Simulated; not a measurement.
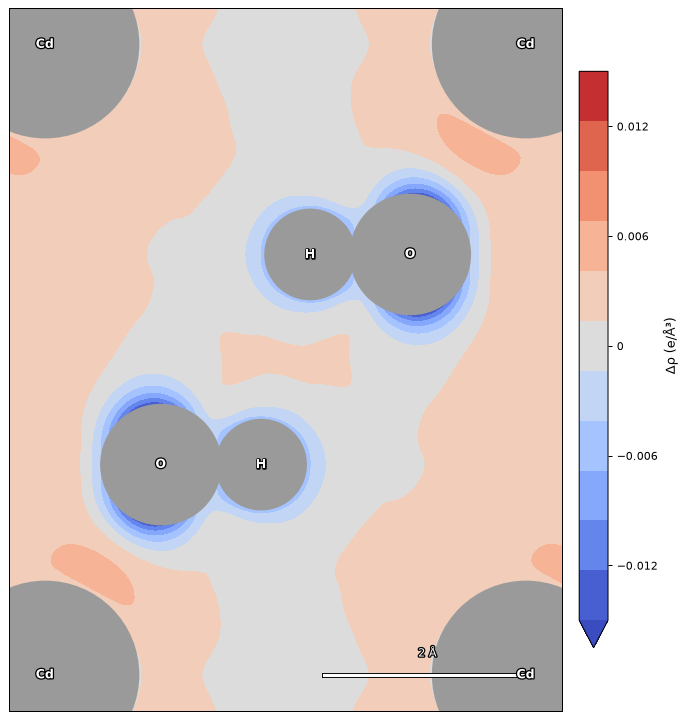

CdH$_{2}$O$_{2}$: difference of two self-consistent densities at the same geometry, ρ(PBEsol) − ρ(PBE), on the (110) plane of the conventional cell. Grey discs cover the cores, where the PAW densities can't be compared. Cores are masked to 0.9 Å (Cd), 0.4 Å (H) and 0.6 Å (O).

Space group P-3m1. The cell comes from a database of computed structures, not from a measurement.

Both runs: unnamed code, scalar-relativistic, plane waves and PAW, same cutoff, k-points and PAW files (made with PBE).

What differs between the two levels of theory?

Against PBE, and outside the masked cores, the largest gain, 0.005 e/Å³, lies 1.1 Å from a cadmium nucleus and 1.3 Å from an oxygen one, and the largest loss lies at the edge of the masked core of O.
- Bader charges are Cd +1.29, H +0.55 and O −1.20 e with PBE and Cd +1.27, H +0.57 and O −1.20 e with PBEsol.
- At this volume the pressure is 4 GPa with PBE and −1 GPa with PBEsol.
- The gap on the mesh is 1.77 eV with PBE and 1.63 eV with PBEsol.

Run times: 70 s (PBEsol) and 78 s (base cell), on 2 threads of AMD EPYC (Zen 3), on a shared host.
